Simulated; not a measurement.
Si₂W₃

```
Si W
1.0
     0.00000   -6.63003    0.00000
     0.00000    0.00000   -3.31232
    13.26007    0.00000    0.00000
Si W
8 12
Direct
  0.36577 0.00000 0.06712
  0.36577 0.00000 0.56712
  0.63423 0.00000 0.43288
  0.63423 0.00000 0.93288
  0.13423 0.00000 0.31712
  0.13423 0.00000 0.81712
  0.86577 0.00000 0.18288
  0.86577 0.00000 0.68288
  0.50000 0.00000 0.25000
  0.50000 0.00000 0.75000
  0.00000 0.00000 0.50000
  0.00000 0.00000 0.00000
  0.84049 0.50000 0.32976
  0.84049 0.50000 0.82976
  0.15951 0.50000 0.17024
  0.15951 0.50000 0.67024
  0.65951 0.50000 0.07976
  0.65951 0.50000 0.57976
  0.34049 0.50000 0.42024
  0.34049 0.50000 0.92024
```

Space group P4/mbm; a cell that goes back to a database of computed crystals (as listed there, or changed since), not necessarily the ambient phase.

Theory: DFT PBE, scalar-relativistic, plane waves, PAW.

Predict the valence pseudo-density and electron localisation function between the atoms.

Si–Si (2.52 Å): ρ is about 0.37 e/Å³ halfway; the ELF peaks at about 0.50 in the valence shell of Si, 1.0 Å from its nucleus, and is about 0.50 at the midpoint.

Does the calculation give a band gap?

It is metallic or semimetallic at this level of theory: no gap opens.

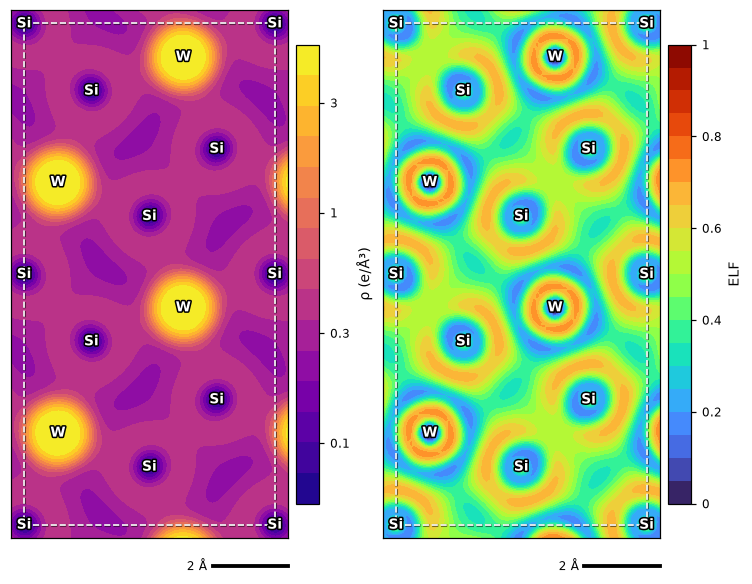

Computed valence pseudo-density and electron localisation function on the (010) plane of the calculation cell, in this order. 

In a PAW calculation such maps are meaningful between the atoms, not at the nuclei.

Run time: the PBE single point behind this (20 atoms in its input) took 94 s of wall time on 2 threads of Intel Xeon at 2.7 GHz, with a peak memory of 1.6 GiB. The command was `dft run input.yaml --threads 2 --pin off --max-ram 5120MiB --backend cpu --events-out ev --progress --plain --runs-dir out`. The host was shared with other jobs. The program was a development build.
